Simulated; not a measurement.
System: Li, space group Fm-3m (No. 225).

The given structure:
```
CELL_PARAMETERS angstrom
0.00000 2.20200 2.20200
2.20200 0.00000 2.20200
2.20200 2.20200 0.00000
ATOMIC_POSITIONS crystal
Li 0.00000 0.00000 0.00000
```

Calculation: volume and cell lengths of one structure relaxed by several density functionals; plane waves with PAW datasets, Γ-centred k mesh. All runs: no spin polarisation.

- occupations: Gaussian
- smearing width: 0.1 eV

The space group named is that of the starting cell.

What does the calculation give for the volume by functional? The cases: PBE+D3(BJ); PBE; LDA.

PBE+D3(BJ) gives 18.24 Å³/atom, LDA 18.88 Å³/atom and PBE 20.15 Å³/atom.

```
functional  volume (Å³/atom)
PBE+D3(BJ)             18.24
       PBE             20.15
       LDA             18.88
```

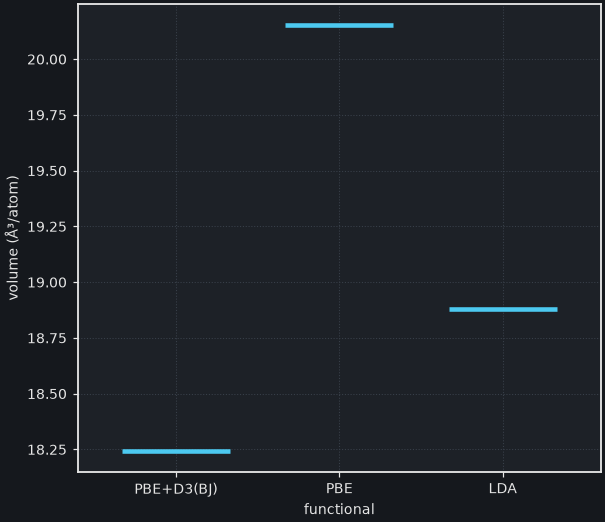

Time and hardware: 3 of the runs behind this took 1.2 to 5.6 s of wall time each, on 1 to 4 threads of Arm Neoverse V2 or Intel Xeon Platinum 8488C (Sapphire Rapids). The hosts were shared, so the times are rough. The program was a development build.
